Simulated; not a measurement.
**Sn4HO8: geometry relaxation (part 2 of 4)**

Continued. System: Sn4HO8 (slab, 13 atoms in the cell). Method: DFT PBEsol, scalar-relativistic, plane waves, PAW, spin-polarised; cutoff 420 eV, 8×6×1 k-mesh, Gaussian smearing of 0.05 eV, collinear spins. The structure derives from a Materials Project entry. The input holds or restrains some coordinates. It belongs to a series of runs on one base structure; here: H put at a top O site.

Geometry of the input (Å; fractional positions):
```
3.2120  0.0000  0.0000
0.0000  4.7701  0.0000
0.0000  0.0000  28.0012
O  0.5000  0.1937  0.3036
Sn 0.0000  0.0000  0.3366
O  0.5000  0.8063  0.3696
O  0.0000  0.3063  0.3887
Sn 0.5000  0.5000  0.4217
O  0.0000  0.6937  0.4547
O  0.5000  0.1947  0.4742
Sn 0.0000  -0.0001  0.5070
O  0.5000  0.7961  0.5389
O  0.0000  0.2788  0.5625
Sn 0.5000  0.5126  0.5931
O  0.0000  0.6373  0.6306
H  0.0000  0.6373  0.6656
```

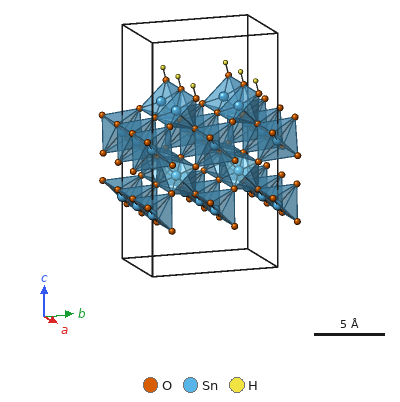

Fig. 1: The geometry at step 6 of the log (polyhedral view of the 2 × 2 repeat of the cell, with the vacuum cut short, seen slightly off an axis; polyhedra are completed across the faces of the cell).

**Output, continued**
```
SCF iter   1: F=—  HF=-28299.202334 eV  |F-HF|=—  |Δ(HF+E_count)|=         —  Δρ=5.13e-3 (↑4.54e-3 ↓5.13e-3)  dr2=3.10e-1  dr2_m=2.79e-2  M=0.015 μB ∫|m|=0.054 μB  β_m=0.30  ethr=2.93e-4  p=0.318 e·Å  D=1.34e-1 V/Å  ΔV_dip=-3.75 eV  dr2_dipole=5.76e-2  V_vac-E_F(+/−)=2.30/6.05 eV  ⟨swp⟩=1.9  Hψ=10535  notcnv=0  defer=290
efield: sawtooth ramp at fractional position 0.9646 (handed on by an earlier solve), width 0.0400; the density the first Hamiltonian is built on has a dipole p = 0.318 e·Å; the dipole correction subtracts the counter field D = 1.34e-1 V/Å, which shifts the + side's vacuum level by -3.75 eV against the − side's; the planar-averaged density in the ramp window peaks in size at 3.6e-6 e/Å³
preconditioner: auto → Resta (q_TF=auto, 2.158 Å⁻¹)  ε∞=2.1  [insulator: Δε(μ)=0.171 eV  Ē_g=17.905 eV  σ=0.050 eV  W_gap=0.66  n_scr=66 (ndim 8)  ℏωp=18.4 eV  f_vac=0.601  D(μ)=1.45/eV (n_scr^D=6)  ε∞_Penn≈2.1  vacuum switching on, ρ_ref=2.3e-2 e/Å³]
spin=Collinear: Resta preconditioning applied to the charge; magnetization (m = ρ↑ − ρ↓) channel mixes plain (no charge-response kernel on spin).
SCF iter   2: F=—  HF=-28299.223678 eV  |F-HF|=—  |Δ(HF+E_count)|=   2.13e-2  Δρ=3.87e-3 (↑3.29e-3 ↓3.87e-3)  dr2=5.90e-1  dr2_m=1.53e-2  M=0.008 μB ∫|m|=0.039 μB  β_m=0.30  ethr=2.93e-4  p=0.236 e·Å  D=9.97e-2 V/Å  ΔV_dip=-2.79 eV  dr2_dipole=2.88e-1  V_vac-E_F(+/−)=2.66/5.45 eV  ⟨swp⟩=3.4  Hψ=3493  notcnv=0  defer=290  κ⁻¹=1.0e0(r=1)
preconditioner: auto → LDOS  [metal: Δε(μ)=0.015 eV  Ē_g=18.003 eV  σ=0.050 eV  W_gap=0.17  n_scr=66 (ndim 8)  ℏωp=18.4 eV  f_vac=0.601  D(μ)=1.06/eV (n_scr^D=4)]
spin=Collinear: LDOS preconditioning applied to the charge; magnetization (m = ρ↑ − ρ↓) channel mixes plain (no charge-response kernel on spin).
density mixer auto → broyden: no gap read (density of states about μ 0.22 of a free-electron gas's, 66 screened modes)
SCF iter   3: F=—  HF=-28299.190174 eV  |F-HF|=—  |Δ(HF+E_count)|=   3.35e-2  Δρ=3.17e-3 (↑2.65e-3 ↓3.17e-3)  dr2=4.62e-2  dr2_m=1.26e-2  M=0.014 μB ∫|m|=0.039 μB  β_m=0.31  ethr=2.93e-4  p=0.294 e·Å  D=1.24e-1 V/Å  ΔV_dip=-3.47 eV  dr2_dipole=1.62e-3  V_vac-E_F(+/−)=2.40/5.87 eV  ⟨swp⟩=2.1  Hψ=3256  notcnv=0  defer=297  κ⁻¹=8.2e-3(r=2)
SCF iter   4: F=—  HF=-28299.206201 eV  |F-HF|=—  |Δ(HF+E_count)|=   1.60e-2  Δρ=1.20e-3 (↑1.02e-3 ↓1.20e-3)  dr2=8.41e-3  dr2_m=2.29e-3  M=0.010 μB ∫|m|=0.022 μB  β_m=0.30  ethr=4.40e-5  p=0.307 e·Å  D=1.29e-1 V/Å  ΔV_dip=-3.62 eV  dr2_dipole=5.18e-4  V_vac-E_F(+/−)=2.32/5.94 eV  ⟨swp⟩=2.1  Hψ=4142  notcnv=0  defer=297  κ⁻¹=2.3e-4(r=3)
SCF iter   5: F=—  HF=-28299.212104 eV  |F-HF|=—  |Δ(HF+E_count)|=   5.90e-3  Δρ=3.64e-4 (↑3.64e-4 ↓3.49e-4)  dr2=2.47e-2  dr2_m=1.44e-4  M=0.006 μB ∫|m|=0.010 μB  β_m=0.70  ethr=8.01e-6  p=0.303 e·Å  D=1.28e-1 V/Å  ΔV_dip=-3.58 eV  dr2_dipole=1.42e-2  V_vac-E_F(+/−)=2.29/5.87 eV  ⟨swp⟩=2.0  Hψ=4251  notcnv=0  defer=302  κ⁻¹=5.3e-5(r=4)
SCF iter   6: F=—  HF=-28299.211673 eV  |F-HF|=—  |Δ(HF+E_count)|=   4.32e-4  Δρ=3.87e-4 (↑3.87e-4 ↓3.76e-4)  dr2=1.53e-2  dr2_m=1.21e-5  M=0.004 μB ∫|m|=0.005 μB  β_m=1.20  ethr=8.01e-6  p=0.319 e·Å  D=1.35e-1 V/Å  ΔV_dip=-3.77 eV  dr2_dipole=5.83e-3  V_vac-E_F(+/−)=2.19/5.96 eV  ⟨swp⟩=1.7  Hψ=2946  notcnv=0  defer=304  κ⁻¹=4.6e-5(r=5)
SCF iter   7: F=—  HF=-28299.211121 eV  |F-HF|=—  |Δ(HF+E_count)|=   5.52e-4  Δρ=1.32e-4 (↑1.26e-4 ↓1.32e-4)  dr2=7.89e-4  dr2_m=2.40e-6  M=0.003 μB ∫|m|=0.003 μB  β_m=0.30  ethr=8.01e-6  p=0.315 e·Å  D=1.33e-1 V/Å  ΔV_dip=-3.72 eV  dr2_dipole=4.24e-4  V_vac-E_F(+/−)=2.20/5.91 eV  ⟨swp⟩=1.1  Hψ=3011  notcnv=0  defer=300  κ⁻¹=4.0e-5(r=6)
SCF iter   8: F=—  HF=-28299.211133 eV  |F-HF|=—  |Δ(HF+E_count)|=   1.19e-5  Δρ=1.39e-4 (↑1.15e-4 ↓1.39e-4)  dr2=2.19e-4  dr2_m=3.08e-5  M=0.001 μB ∫|m|=0.003 μB  β_m=0.35  ethr=7.52e-7  p=0.319 e·Å  D=1.35e-1 V/Å  ΔV_dip=-3.77 eV  dr2_dipole=2.24e-5  V_vac-E_F(+/−)=2.15/5.92 eV  ⟨swp⟩=2.0  Hψ=3201  notcnv=0  defer=300  κ⁻¹=4.1e-6(r=7)
SCF iter   9: F=—  HF=-28299.211255 eV  |F-HF|=—  |Δ(HF+E_count)|=   1.22e-4  Δρ=6.91e-5 (↑6.91e-5 ↓5.01e-5)  dr2=4.23e-5  dr2_m=1.06e-5  M=0.000 μB ∫|m|=0.002 μB  β_m=0.30  ethr=2.08e-7  p=0.320 e·Å  D=1.35e-1 V/Å  ΔV_dip=-3.78 eV  dr2_dipole=2.32e-5  V_vac-E_F(+/−)=2.14/5.92 eV  ⟨swp⟩=2.0  Hψ=3671  notcnv=0  defer=300  κ⁻¹=4.9e-7(r=8)
iter 10 did not close the SCF: its close was put off for a magnetic moment that had not settled (scf_convergence_deferred on its scf_iter line)
SCF iter  10: F=-28299.211230 eV  HF=-28299.211273 eV  |F-HF|=4.30e-5  |Δ(HF+E_count)|=   1.86e-5  Δρ=2.90e-5 (↑2.90e-5 ↓2.78e-5)  dr2=3.59e-5  dr2_m=1.72e-6  M=0.000 μB ∫|m|=0.001 μB  β_m=0.30  ethr=4.02e-8  p=0.321 e·Å  D=1.36e-1 V/Å  ΔV_dip=-3.80 eV  dr2_dipole=1.51e-5  V_vac-E_F(+/−)=2.13/5.92 eV  ⟨swp⟩=27.0  Hψ=28268  notcnv=0  κ⁻¹=1.5e-6(r=8)
iter 11 did not close the SCF: its close was put off for a magnetic moment that had not settled (scf_convergence_deferred on its scf_iter line)
SCF iter  11: F=-28299.211270 eV  HF=-28299.211277 eV  |F-HF|=7.20e-6  |Δ(HF+E_count)|=   3.51e-6  Δρ=1.11e-5 (↑1.11e-5 ↓1.10e-5)  dr2=6.88e-6  dr2_m=1.22e-7  M=0.000 μB ∫|m|=0.000 μB  β_m=1.20  ethr=3.42e-8  p=0.321 e·Å  D=1.36e-1 V/Å  ΔV_dip=-3.79 eV  dr2_dipole=3.04e-6  V_vac-E_F(+/−)=2.13/5.92 eV  ⟨swp⟩=16.6  Hψ=23906  notcnv=0  κ⁻¹=7.9e-7(r=8)
SCF iter  12: F=-28299.211276 eV  HF=-28299.211278 eV  |F-HF|=2.13e-6  |Δ(HF+E_count)|=   1.45e-6  Δρ=4.87e-6 (↑4.66e-6 ↓4.87e-6)  dr2=1.92e-6  dr2_m=8.91e-9  M=0.000 μB ∫|m|=0.000 μB  ethr=6.55e-9  p=0.321 e·Å  D=1.36e-1 V/Å  ΔV_dip=-3.80 eV  dr2_dipole=9.45e-7  V_vac-E_F(+/−)=2.12/5.92 eV  ⟨swp⟩=15.3  Hψ=22506  notcnv=0
the starting moments were not kept: the SCF closed with an absolute magnetisation of 1.5e-4 μB, where they sum to 1 μB in size (1 site). That is at most 0.1 of that sum. Measured as dr2_m measures the in/out step, that magnetisation stands 7.4e-9 eV from none, at or under the dr2_threshold of 1.0e-4 eV: it is no larger than a step whose dr2_m would equal this threshold.
SCF 2 converged in 12 iterations: F = -28299.211276 eV  dr2 = 1.92e-6
  greatest PAW one-centre occupation: 0.996 electrons in one spin orbital (limit 2), on the Sn atom at site 4 (counted from 0), in its partial waves of l = 2
relax step   2: F+E_penalty+E_count = -28299.21127608 eV  Δ(F+E_penalty+E_count) = -3.676e-1 eV  max|allowed force component| = 9.430e-1 eV/Å  Δτ_max = 0.1337 Å  (12 SCF iters, dr2 threshold 1.00e-4 eV, accepted)
[... from here on the SCF iterations and repeated set-up lines of each step are left out, up to the last step ...]
SCF 3 converged in 9 iterations: F = -28299.280884 eV  dr2 = 4.67e-5
relax step   3: F+E_penalty+E_count = -28299.28088434 eV  Δ(F+E_penalty+E_count) = -6.961e-2 eV  max|allowed force component| = 1.437e-1 eV/Å  Δτ_max = 0.1208 Å  (9 SCF iters, dr2 threshold 5.56e-5 eV, accepted)
SCF 4 converged in 11 iterations: F = -28299.290662 eV  dr2 = 1.31e-8
relax step   4: F+E_penalty+E_count = -28299.29066236 eV  Δ(F+E_penalty+E_count) = -9.778e-3 eV  max|allowed force component| = 2.333e-1 eV/Å  Δτ_max = 0.0586 Å  (11 SCF iters, dr2 threshold 1.29e-6 eV, accepted)
SCF 5 converged in 12 iterations: F = -28299.265472 eV  dr2 = 3.76e-8
relax step   5: F+E_penalty+E_count = -28299.26547171 eV  Δ(F+E_penalty+E_count) = +2.519e-2 eV  max|allowed force component| = 1.757e0 eV/Å  Δτ_max = 0.1959 Å  (12 SCF iters, dr2 threshold 3.40e-6 eV, rejected (line search))
SCF 6 converged in 13 iterations: F = -28299.309293 eV  dr2 = 5.75e-9
relax step   6: F+E_penalty+E_count = -28299.30929270 eV  Δ(F+E_penalty+E_count) = -1.863e-2 eV  max|allowed force component| = 1.987e-1 eV/Å  Δτ_max = 0.0980 Å  (13 SCF iters, accepted)
SCF 7 converged in 7 iterations: F = -28299.318899 eV  dr2 = 9.10e-6
relax step   7: F+E_penalty+E_count = -28299.31889947 eV  Δ(F+E_penalty+E_count) = -9.607e-3 eV  max|allowed force component| = 9.413e-2 eV/Å  Δτ_max = 0.1000 Å  (7 SCF iters, dr2 threshold 2.86e-5 eV, accepted)
SCF 8 converged in 10 iterations: F = -28299.320107 eV  dr2 = 2.78e-8
relax step   8: F+E_penalty+E_count = -28299.32010712 eV  Δ(F+E_penalty+E_count) = -1.208e-3 eV  max|allowed force component| = 1.517e-2 eV/Å  Δτ_max = 0.0522 Å  (10 SCF iters, dr2 threshold 1.99e-6 eV, accepted)
iter 1 solved again at ethr=2.63e-11 eV; its pass at ethr=3.10e-3 eV (dr2=2.76e-8 eV) is discarded
SCF iter   1: F=—  HF=-28299.320107 eV  |F-HF|=—  |Δ(HF+E_count)|=         —  Δρ=1.59e-6 (↑1.59e-6 ↓1.51e-6)  dr2=2.78e-8  dr2_m=1.25e-9  M=0.000 μB ∫|m|=0.000 μB  β_m=1.17  ethr=2.63e-11  p=0.275 e·Å  D=1.16e-1 V/Å  ΔV_dip=-3.24 eV  dr2_dipole=2.56e-12  V_vac-E_F(+/−)=2.67/5.91 eV  ⟨swp⟩=1.0  Hψ=6400  notcnv=0
efield: sawtooth ramp at fractional position 0.9646 (handed on by an earlier solve), width 0.0400; the density the first Hamiltonian is built on has a dipole p = 0.275 e·Å; the dipole correction subtracts the counter field D = 1.16e-1 V/Å, which shifts the + side's vacuum level by -3.24 eV against the − side's; the planar-averaged density in the ramp window peaks in size at 4.0e-6 e/Å³
preconditioner: auto → Resta (q_TF=auto, 2.158 Å⁻¹)  ε∞=2.0  [insulator: Δε(μ)=0.149 eV  Ē_g=18.112 eV  σ=0.050 eV  W_gap=0.50  n_scr=66 (ndim 8)  ℏωp=18.4 eV  f_vac=0.602  D(μ)=2.96/eV (n_scr^D=8)  ε∞_Penn≈2.0  vacuum switching on, ρ_ref=2.4e-2 e/Å³]
spin=Collinear: Resta preconditioning applied to the charge; magnetization (m = ρ↑ − ρ↓) channel mixes plain (no charge-response kernel on spin).
SCF iter   2: F=-28299.320107 eV  HF=-28299.320107 eV  |F-HF|=6.64e-8  |Δ(HF+E_count)|=   4.85e-8  Δρ=8.22e-7 (↑8.11e-7 ↓8.22e-7)  dr2=9.26e-9  dr2_m=6.05e-12  M=0.000 μB ∫|m|=0.000 μB  ethr=2.63e-11  p=0.275 e·Å  D=1.16e-1 V/Å  ΔV_dip=-3.24 eV  dr2_dipole=1.15e-9  V_vac-E_F(+/−)=2.67/5.91 eV  ⟨swp⟩=11.9  Hψ=17724  notcnv=0
the starting moments were not kept: the SCF closed with an absolute magnetisation of 1.1e-5 μB, where they sum to 1 μB in size (1 site). That is at most 0.1 of that sum. Measured as dr2_m measures the in/out step, that magnetisation stands 2.7e-11 eV from none, at or under the dr2_threshold of 1.0e-7 eV: it is no larger than a step whose dr2_m would equal this threshold.
SCF 9 converged in 2 iterations: F = -28299.320107 eV  dr2 = 9.26e-9
relax step   9: F+E_penalty+E_count = -28299.32010713 eV  Δ(F+E_penalty+E_count) = -7.618e-9 eV  max|allowed force component| = 1.498e-2 eV/Å  Δτ_max = 0.0000 Å  (2 SCF iters, accepted)
```

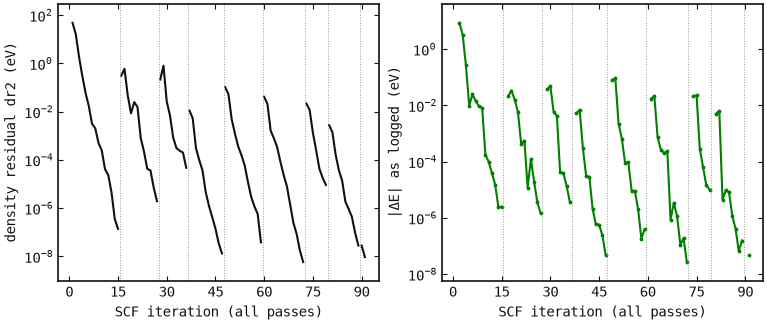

Fig. 2: Convergence of the self-consistent field: density residual dr2 and size of the energy change against the SCF iteration. The dotted lines part the SCF passes of the relaxation: geometry steps, rejected trials and re-solves on a re-selected basis. The 9 passes take 2 to 15 iterations each, 91 in all.

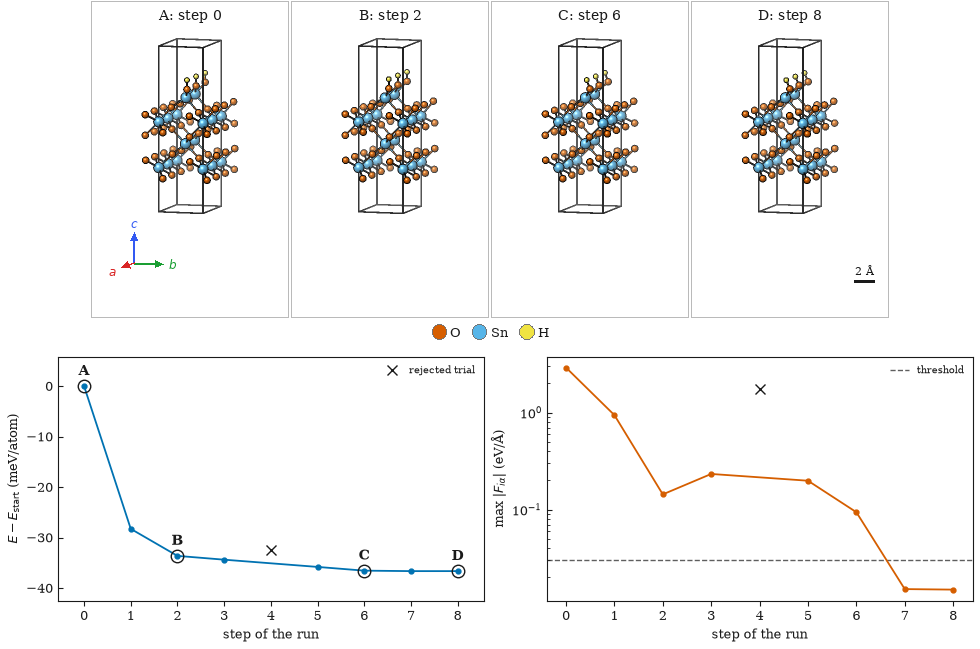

Fig. 3: Frames of the restrained relaxation (ball-and-stick view of the 2 × 1 repeat of the cell, with the vacuum cut short, with bonded neighbours outside it, seen slightly off an axis) above the curves, on which the letters mark them (the first geometry is step 0 here and step 1 in the log).

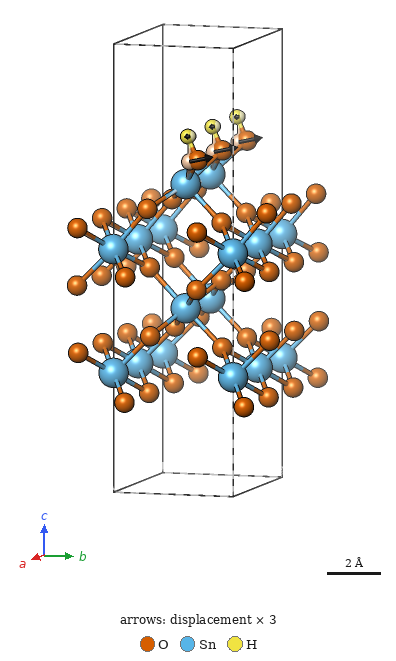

Fig. 4: Start (faint) and end (solid) with the displacements as black arrows, magnified 3 times (ball-and-stick view of the 2 × 1 repeat of the cell, with the vacuum cut short, with bonded neighbours outside it, seen slightly off an axis). The largest move is that of O12, 0.33 Å. By element the largest moves are O 0.33 Å, H 0.08 Å, Sn 0.06 Å. The cell doesn't change. Among the contacts that change: Sn11–O12 2.009 → 2.200 Å, O10–Sn11 2.134 → 2.075 Å, Sn8–O10 2.046 → 2.094 Å, Sn8–O9 2.079 → 2.096 Å. Among the angles that change: Sn11–O12–H13 121.5° → 107.1°, Sn11–O12–Sn11 106.1° → 93.7°, O12–Sn11–O12 106.1° → 93.7°. Over 8 geometry steps the energy falls by 36.6 meV per atom. The largest force component left free by the constraints goes from 2.9 to 0.015 eV/Å. The line search rejected the trial step at point 4 (counted from 0) and went back. (Atoms are counted from 1 in the order of the input.)

```
WARN: The output density's exchange-correlation potential varies sharply where the density is thin. Do not read a vacuum level from v_tot or v_xc, or from such a field of the output density. On a cell that repeats whose density bears no net charge and no dipole along the vacuum's axis use v_es (v_loc + v_h of the components); under efield.dipole_correction with no amplitude use v_es + v_field, which holds any external_charges[].barrier, or the levels of the report's work_function block, which leave it out; under a non-zero efield.amplitude the vacuum is tilted and has no level; on a cell that repeats and bears such a dipole with no correction it is tilted too, and efield.dipole_correction with no amplitude gives each side of its ramp a level where efield: is served; in a cell that repeats whose density bears a net charge (total_charge, or a fill off its count) it is curved and has none; of a slab under crystal.periodic whose density bears no net charge use v_es, which has a level on each side, short of where the two are joined; of another it falls or rises all the way out and has none; of a slab beside external_charges read slab_vacuum_level instead, which it has where they leave it neutral. The grid or the basis barely resolves most such structure, and the values can differ between equally converged runs; as a rule a tighter scf.convergence.dr2_threshold does not remove it. Where the density itself ripples (under the LDA too) a higher basis.ecutwfc lessens it. The files hold the spikes' plane waves up to the density's cutoff. Files: v_tot_of_output_density and the like, and their columns of v_z.tsv (output.write_potential); v_xc_of_output_density and the like, and their columns of v_comp_z.tsv (output.write_potential_components). Measured: with its Gaussian average of σ = 0.25 Å subtracted twice, the exchange-correlation potential is over 0.1 eV at 236 of the grid points where the equally averaged density (valence and model cores) is under 1e-3 e/Å³, and 0.253 eV at the most among them, at an averaged density of 9.8e-4 e/Å³. The input density's (outcome.potential() and, of a run that writes arrays, v_tot and v_xc) is over 0.1 eV, so measured, at 341 points of its own thin density, 0.449 eV at the most. See output.write_potential in the manual, Limitations
SCF converged after 2 iterations
Stability not checked: this state was not tested for a lower state beside it, because the mixer in use, unlike msr1, does not test its closes by its own steps (another_mixer; see scf.mixing.algorithm and scf.lower_state_search)
Magnetization: 0.0000 μB (52.5000 up, 52.5000 down)
Absolute magnetization: 0.0000 μB (∫|ρ↑−ρ↓|, with the PAW one-centre terms)
Spin contamination: 0.0000 ħ² per cell (⟨S²⟩ above its minimum at these occupations)
Per-site moments (μB) at R_I (Å): [(1.283821933516638e-7, 0.8540331390805364), (1.828775051743153e-8, 0.8521495754884733), (3.314839410833721e-8, 0.8521495754884738), (1.6840921692371514e-8, 0.8521495754884733), (8.427003253135769e-9, 0.8521495754884738), (1.9329580061742902e-8, 0.8472265035951728), (1.6279514888209567e-7, 0.8501173509332483), (4.938438626749594e-8, 0.8472265035951728), (2.2578009506235706e-7, 0.8361763432265481), (1.7620848127004666e-6, 0.8557365824954538), (9.242235220670158e-7, 0.8361763432265481), (9.620923393621743e-7, 0.4042286709034148), (8.853067088296555e-8, 0.4042286709034148)]
Free energy (F): -28299.320107 eV
Harris-Foulkes:  -28299.320107 eV  (|F-HF|=6.64e-8)
Internal energy: -28299.316411 eV  (E = F + TS)
E sigma→0 (E₀):  -28299.318259 eV
Entropy (-TS):   -0.003696 eV (-0.284 meV/atom)
Fermi energy:    1.143610 eV
Dipole field:    D = 0.115855 V/Å  (p = 0.274681 e·Å, saw-weighted, corrected)
Work function:   Φ+ = 2.6692 eV   Φ− = 5.9134 eV
Levels:          The Fermi level and band energies are counted from a zero that moves with the ramp; work functions are not
--- Per-component energies (eV) ---
  E_band       = -1327.744132
  E_kinetic    = 2165.773251
  E_local      = -134747.633526  (includes V_loc(G=0)·N_el)
  E_nonlocal   = 276.944892
  E_hartree    = 66932.995781
  E_xc         = -2096.570663
  E_vxc        = -1134.198585  (∫ρ·V_xc dr)
  E_paw        = -17515.753514  (= ΣΔE_a)
  E_vpaw       = -1760.611535  (= ΣTr[D̂ρ^β])
  E_aug_tail   = 0.018288  (compensation charges beyond the density's cutoff)
  E_efield     = 0.015912  (sawtooth field / dipole correction)
  E_vefield    = 5.976965  (∫n·V_field dr)
  E_ewald      = 56683.471506
  E_core_change = 1.421662  (= ΣΔE_core)
  E_smearing   = -0.003696  (= −TS)
  E_closure    = 0.000000  (closes the sum)
  Σ components = -28299.320107   (vs F -28299.320107, Δ=0.00e0)
```

The PBEsol relaxation behind this (13 atoms in its input) took 28 min of wall time on 2 threads of Intel Xeon at 2.5 GHz (Skylake/Cascade Lake), with a peak memory of 1.2 GiB. The command was `dft run input.yaml --threads 2 --pin off --max-ram 5120MiB --backend cpu --events-out ev --progress --plain --runs-dir out`. The host was shared, so the time is rough. The program was a development build.
